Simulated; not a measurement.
# AlGa$_{3}$N$_{4}$: phonon calculation (part 1 of 2)

The run: phonon calculation of AlGa$_{3}$N$_{4}$ (P-43m, 8 atoms in the cell). Method and program: DFT LDA, scalar-relativistic, plane waves, PAW, no spin polarisation.

The structure derives from a Materials Project entry. It belongs to a series of runs on one base structure; here: phonon dispersion, density of states and thermodynamics. Figures and captions count atoms from 1; the log counts them from 0 in places.

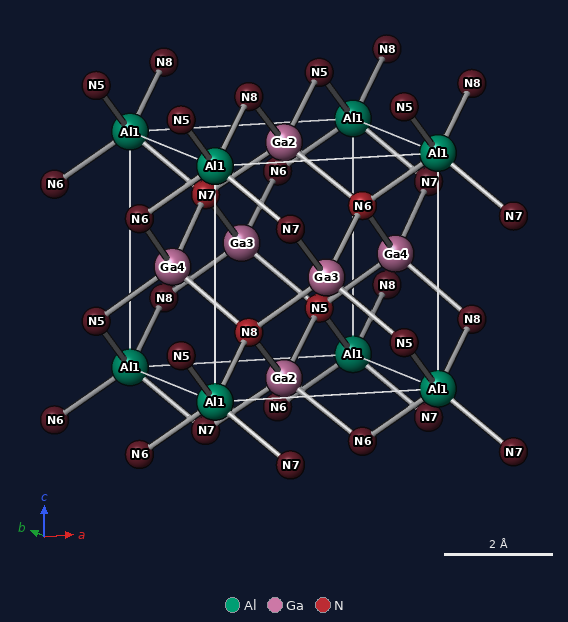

The input geometry (ball-and-stick view of the cell of the calculation, seen slightly off an axis; neighbours outside the cell are drawn fainter; atoms are numbered from 1 in the order of the input). An atom can appear more than once, as a periodic image.

Input file:
```yaml
crystal:
  lattice:
    - [4.4269712025, 0.0, 0.0]
    - [0.0, 4.4269712025, 0.0]
    - [0.0, 0.0, 4.4269712025]
  atoms:
    - { symbol: Al, position: [0.0, 0.0, 0.0] }
    - { symbol: Ga, position: [0.5, 0.5, 0.0] }
    - { symbol: Ga, position: [0.5, 0.0, 0.5] }
    - { symbol: Ga, position: [0.0, 0.5, 0.5] }
    - { symbol: "N", position: [0.7548198292, 0.7548198292, 0.2451801708] }
    - { symbol: "N", position: [0.7548198292, 0.2451801708, 0.7548198292] }
    - { symbol: "N", position: [0.2451801708, 0.7548198292, 0.7548198292] }
    - { symbol: "N", position: [0.2451801708, 0.2451801708, 0.2451801708] }
basis:
  ecutwfc: 420
kpoints:
  mp_grid: { grid: [6, 6, 6] }
hamiltonian:
  xc: lda
scf:
  occupations: { method: fixed }
output:
  eigenvalues: true
phonons:
  method: dfpt
  dielectric: true
  rigid_motions: translations
  eigenvectors: true
  qmesh: [2, 2, 2]
  temperatures: { t_max: 1000, t_step: 100 }
  qpath:
    path:
      - [[0.0, 0.0, 0.0], [0.0, 0.5, 0.0], [0.5, 0.5, 0.0], [0.0, 0.0, 0.0], [0.5, 0.5, 0.5], [0.0, 0.5, 0.0]]
      - [[0.5, 0.5, 0.5], [0.5, 0.5, 0.0]]
    npoints: 8
```

Hardware: 4 threads of Arm Neoverse V1, 24 GiB of memory available, shared host.

Launch command:
```bash
dft run input.yaml --threads 4 --pin off --max-ram 12288MiB --backend cpu --events-out ev --progress --plain --runs-dir out
```

What the program printed:
```
Warning: phonons: the dynamical matrix that this run interpolates holds no multipole term above the dipole-dipole one, and a site of this crystal is no centre of inversion, so its interpolated transverse optical and acoustic branches and sound speeds can stay off near Gamma, and the density of states and the thermodynamics with them. What a run solves at a wave vector of phonons.qpoints, Gamma apart, where the deck admits one, is free of this, and under fd what a larger phonons.supercell samples
Engine: dft, aarch64-unknown-linux-gnu
Pseudopotentials: kind: paw
Pseudopotential: Al, paw, valence charge 3, recommended cutoff 420 eV (normal), Al.paw
Pseudopotential: Ga, paw, valence charge 13, recommended cutoff 420 eV (normal), Ga.paw
Pseudopotential: N, paw, valence charge 5, recommended cutoff 420 eV (normal), N.paw
Functional definition: SPW92
  exchange = slater_x
  correlation = pw_c
Crystal: 8 atoms, lattice volume = 86.760 Å³
Basis set: ecut = 420 eV, 1743 PW (Γ), exchange–correlation on 60×60×60 points (8 copies of the dense FFT grid, shifted against one another)
Bands: 39, of which v1, the nominal top of the filled ones, is band 31 counted from 1 (30 counted from 0)
Symmetry: 24 space group operations
k-points: 112 of 216 (irreducible under 1 space group operation, time reversal used)
Non-local potential: Al, projectors of the file, l = 0: 2, l = 1: 2, l = 2: 1
Non-local potential: Ga, projectors of the file, l = 0: 2, l = 1: 2, l = 2: 3, l = 3: 1
Non-local potential: N, projectors of the file, l = 0: 2, l = 1: 2, l = 2: 1
PAW form: soft (Blöchl's): semilocal exchange-correlation on the pseudo side does not see the compensation charge
PAW frozen core: Al, regenerated for the run's functional, and the local potential with it (the file was generated under x = pbe(κ = 0.804, μ = 0.2195149727645171), c = pbe(β = 0.06672455060314922))
PAW frozen core: Ga, regenerated for the run's functional, and the local potential with it (the file was generated under x = pbe(κ = 0.804, μ = 0.2195149727645171), c = pbe(β = 0.06672455060314922))
PAW frozen core: N, regenerated for the run's functional, and the local potential with it (the file was generated under x = pbe(κ = 0.804, μ = 0.2195149727645171), c = pbe(β = 0.06672455060314922))
PAW one-centre angular grid: Al, 110 points (default); XC on 64 Gauss nodes
PAW one-centre angular grid: Ga, 590 points (default); XC on 64 Gauss nodes
PAW one-centre angular grid: N, 110 points (default); XC on 64 Gauss nodes
Initial density: superposition of atomic densities (neutral atoms: chi_scale 0, normalization atom), corrected by the library's trained network
Initial wavefunctions: pseudopotential atomic-orbital guess
Functional: x = slater, c = lda
SCF iter   1: F=—  HF=-13136.093024 eV  |F-HF|=—  |Δ(HF+E_count)|=         —  Δρ=1.22e-2  dr2=1.25e-1  ethr=1.77e-3  ⟨swp⟩=5.0  Hψ=14935  notcnv=0  defer=580
preconditioner: auto → Resta (q_TF=auto, 2.580 Å⁻¹)  ε∞=4.7  [insulator: Δε(μ)=2.464 eV  Ē_g=16.308 eV  n_scr=26 (ndim 8)  ℏωp=31.4 eV  f_vac=0.000  ε∞_Penn≈4.7]
SCF iter   2: F=—  HF=-13136.057084 eV  |F-HF|=—  |Δ(HF+E_count)|=   3.59e-2  Δρ=3.54e-3  dr2=6.26e-3  ethr=2.02e-4  ⟨swp⟩=2.2  Hψ=6775  notcnv=0  defer=652
SCF iter   3: F=—  HF=-13136.055206 eV  |F-HF|=—  |Δ(HF+E_count)|=   1.88e-3  Δρ=1.53e-3  dr2=1.09e-3  ethr=1.01e-5  ⟨swp⟩=2.0  Hψ=5139  notcnv=0  defer=652
SCF iter   4: F=—  HF=-13136.054806 eV  |F-HF|=—  |Δ(HF+E_count)|=   4.00e-4  Δρ=1.19e-4  dr2=7.21e-6  ethr=1.77e-6  ⟨swp⟩=2.0  Hψ=5552  notcnv=0  defer=652
SCF iter   5: F=—  HF=-13136.054807 eV  |F-HF|=—  |Δ(HF+E_count)|=   9.19e-7  Δρ=5.78e-5  dr2=1.95e-6  ethr=1.16e-8  ⟨swp⟩=2.0  Hψ=7470  notcnv=0  defer=376
SCF iter   6: F=—  HF=-13136.054804 eV  |F-HF|=—  |Δ(HF+E_count)|=   3.13e-6  Δρ=1.36e-5  dr2=1.36e-7  ethr=3.14e-9  ⟨swp⟩=2.0  Hψ=7457  notcnv=0  defer=373
SCF iter   7: F=—  HF=-13136.054804 eV  |F-HF|=—  |Δ(HF+E_count)|=   1.18e-9  Δρ=3.63e-6  dr2=1.23e-8  ethr=2.20e-10  ⟨swp⟩=2.1  Hψ=7468  notcnv=0  defer=373
SCF iter   8: F=—  HF=-13136.054804 eV  |F-HF|=—  |Δ(HF+E_count)|=  4.55e-11  Δρ=5.91e-7  dr2=2.21e-10  ethr=1.99e-11  ⟨swp⟩=3.0  Hψ=7708  notcnv=0  defer=373
SCF iter   9: F=-13136.054804 eV  HF=-13136.054804 eV  |F-HF|=3.64e-12  |Δ(HF+E_count)|=  1.00e-10  Δρ=9.65e-8  dr2=7.35e-12  ethr=1.00e-12  ⟨swp⟩=12.1  Hψ=24086  notcnv=0
SCF 1 converged in 9 iterations: F = -13136.054804 eV  dr2 = 7.35e-12
  greatest PAW one-centre occupation: 0.996 electrons in one spin orbital (limit 2), on the Ga atom at site 2 (counted from 0), in its partial waves of l = 2
DFPT response loops at Γ: preconditioner auto → none (the input reference at scf.mixing.eps_inf says where Resta's filter doesn't serve); β = 0.50; Broyden in place of MSR1
── the response to a field inside a basis, on 6×6×6 k-points: an SCF that follows is theirs, and a resumed run solves both again ──
Bands: 32, of which v1, the nominal top of the filled ones, is band 31 counted from 1 (30 counted from 0)
k-points: 10 of 216 (time reversal used)
Initial density: handed on by an earlier stage of this run
Initial wavefunctions: pseudopotential atomic-orbital guess (no wavefunctions were taken with the density)
Eigensolver: Dense (10 Hₖ)
SCF iter   1: F=—  HF=-13135.976026 eV  |F-HF|=—  |Δ(HF+E_count)|=         —  Δρ=4.62e-4  dr2=5.88e-5  ethr=1.00e-1
preconditioner: auto → Resta (q_TF=auto, 2.580 Å⁻¹)  ε∞=5.8  [insulator: Δε(μ)=3.155 eV  Ē_g=14.401 eV  n_scr=26 (ndim 8)  ℏωp=31.4 eV  f_vac=0.000  ε∞_Penn≈5.8]
SCF iter   2: F=—  HF=-13135.976025 eV  |F-HF|=—  |Δ(HF+E_count)|=   3.86e-7  Δρ=2.32e-4  dr2=1.64e-5  ethr=9.48e-8
SCF iter   3: F=—  HF=-13135.976023 eV  |F-HF|=—  |Δ(HF+E_count)|=   2.23e-6  Δρ=5.02e-5  dr2=1.16e-6  ethr=2.65e-8
SCF iter   4: F=-13135.976023 eV  HF=-13135.976023 eV  |F-HF|=4.03e-8  |Δ(HF+E_count)|=   3.84e-7  Δρ=8.38e-6  dr2=1.69e-8  ethr=1.86e-9
SCF 1 converged in 4 iterations: F = -13135.976023 eV  dr2 = 1.69e-8
  greatest PAW one-centre occupation: 0.995 electrons in one spin orbital (limit 2), on the Ga atom at site 2 (counted from 0), in its partial waves of l = 2
DFPT response loops at Γ: mixed as the last ones told, above
WARN: field response: ε∞ stands inside a basis, on 6×6×6 points; the force constants stand on the 6×6×6 k-mesh, whose period is 12.45 times the interband length at k = (0.0000, 0.0000, 0.0000), direct gap 2.556 eV, under 14: take them and everything formed from them as unconverged, and compare with a denser kpoints.mp_grid
NSCF: frozen V_eff on 20 k-points
NSCF: frozen V_eff on 224 k-points
DFPT response loops at q = (0, 0, -0.5) (fractional): preconditioner auto → Resta (q_TF=auto, 2.580 Å⁻¹)  ε∞=4.8 (no band partly filled); β = 1.00, the filter's whole step (`scf.mixing.beta` (0.50) is not read by the response loops at its default; to damp them type it under 1.00, their step now; it binds the ground state too); Broyden in place of MSR1
NSCF: frozen V_eff on 224 k-points
DFPT response loops at q = (0, -0.5, -0.5) (fractional): mixed as the last ones told, above
NSCF: frozen V_eff on 224 k-points
DFPT response loops at q = (-0.5, -0.5, -0.5) (fractional): mixed as the last ones told, above
SCF converged after 9 iterations
Free energy (F): -13136.054804 eV
Harris-Foulkes:  -13136.054804 eV  (|F-HF|=3.64e-12)
Internal energy: -13136.054804 eV  (E = F + TS)
E sigma→0 (E₀):  -13136.054804 eV
Fermi energy:    9.077226 eV
--- Per-component energies (eV) ---
  E_band       = -13.552196
  E_kinetic    = 903.431821
  E_local      = -6460.268359  (includes V_loc(G=0)·N_el)
  E_nonlocal   = 1490.725032
  E_hartree    = 2955.754731
  E_xc         = -485.451908
  E_vxc        = -511.909667  (∫ρ·V_xc dr)
  E_paw        = -6667.109987  (= ΣΔE_a)
  E_vpaw       = -1347.040512  (= ΣTr[D̂ρ^β])
  E_aug_tail   = 0.000150  (compensation charges beyond the density's cutoff)
  E_ewald      = -4878.697618
  E_core_change = 5.561332  (= ΣΔE_core)
  E_smearing   = -0.000000  (= −TS)
  E_closure    = -0.000000  (closes the sum)
  Σ components = -13136.054804   (vs F -13136.054804, Δ=0.00e0)
--- Band table (eV; the first three rows and the last of 112) ---
  k-point 0: bands = ["-6.7034", "-5.4360", "-5.4360", "-5.4360", "-4.2446", "-4.2184", "-4.2184", "-4.2184", "-4.1379", "-4.1379", "-3.9868", "-3.9868", "-3.9868", "-3.9448", "-3.9448", "-3.8830", "-2.3145", "-2.3145", "-2.3145", "2.8441", "2.8441", "3.7049", "6.5092", "6.5092", "6.5092", "6.5280", "6.5280", "6.5280", "9.0772", "9.0772", "9.0772", "11.6336", "12.4635", "12.4635", "12.4635", "15.6019", "15.6019", "17.5533", "19.9456"]
  k-point 1: bands = ["-6.5863", "-5.4673", "-5.4369", "-5.4369", "-4.2379", "-4.2152", "-4.2152", "-4.1938", "-4.1317", "-4.1232", "-4.0198", "-4.0198", "-3.9857", "-3.9577", "-3.9446", "-3.8931", "-2.6448", "-2.2508", "-2.2508", "2.9620", "3.1650", "3.9125", "6.1920", "6.2304", "6.2304", "6.3016", "6.6659", "6.6659", "8.3826", "8.8831", "8.8831", "12.3335", "12.7933", "13.0594", "13.0594", "15.8313", "16.1104", "17.8373", "19.4060"]
  k-point 2: bands = ["-6.2736", "-5.5901", "-5.4389", "-5.4389", "-4.2051", "-4.1995", "-4.1995", "-4.1487", "-4.0952", "-4.0907", "-4.0907", "-4.0900", "-3.9804", "-3.9780", "-3.9457", "-3.9189", "-3.2969", "-2.1249", "-2.1249", "3.2680", "3.6470", "4.6469", "5.5281", "5.7424", "5.7424", "5.8234", "7.0704", "7.0704", "7.1833", "8.3679", "8.3679", "13.4241", "13.6452", "14.4028", "14.4028", "16.3252", "17.2302", "17.8718", "19.0005"]
```

The LDA phonon run behind this took 4.6 min (wall time) on 4 threads of Arm Neoverse V1. The machine was shared, so the time is rough. The program was a development build.
